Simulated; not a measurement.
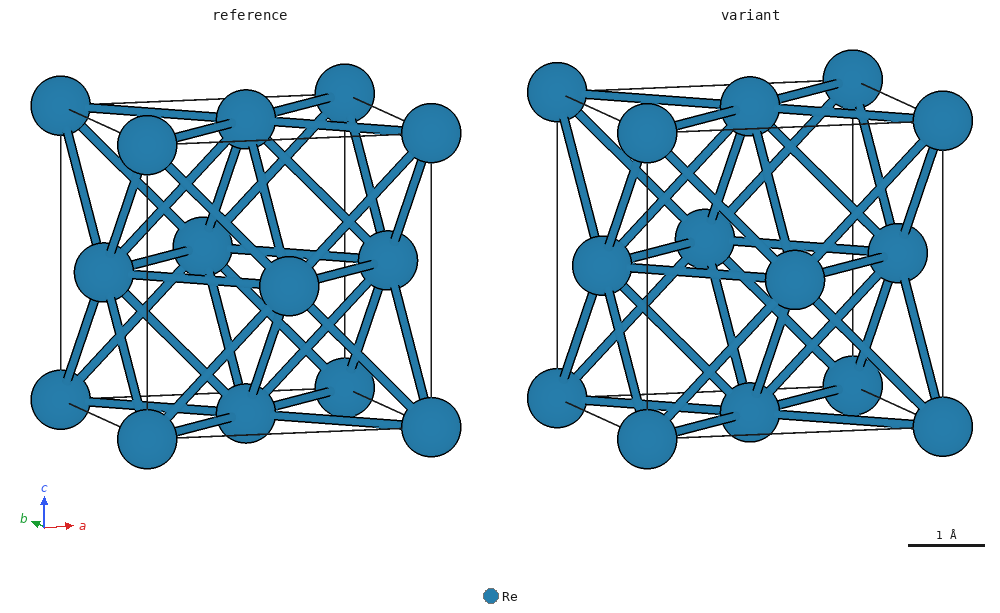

Left: a symmetric starting cell of Re (made from another compound by putting Re in place of Ta). Right: the same structure after one change, at the same scale. A ball-and-stick model of the conventional cell (4 times the calculation's cell), seen slightly off an axis. Lengths and directions refer to the drawn axes.

Theory: DFT PBE, scalar-relativistic, plane waves, PAW. (plane-wave cutoff 420 eV; k-point mesh 18 × 18 × 18; occupations gaussian; smearing width 0.1 eV; no spin polarisation)

Which change leads from the left to the right?

Answer. All lengths are scaled by +4.1 % (volume +12.7 %), the atoms keeping their fractional coordinates. No relaxation follows. The starting cell wasn't computed here and needn't be at equilibrium, so pressure and forces aren't due to the change alone.

And its effect?

Answer. The pressure is −36.3 GPa (not all of it need come from the change, since the unchanged cell can be under pressure at this level too). All forces vanish by symmetry. Near-neighbour distances before and after: Re–Re 2.784 → 2.897 Å. The space group stays Fm-3m (No. 225).

Time and hardware: the PBE single point behind this took 1.9 s on one thread (processor not recorded). Launch command: `dft run input.yaml --threads 1 --pin off --max-ram 1331MiB --backend cpu --events-out ev --progress --plain --runs-dir out`. The program was a development build.
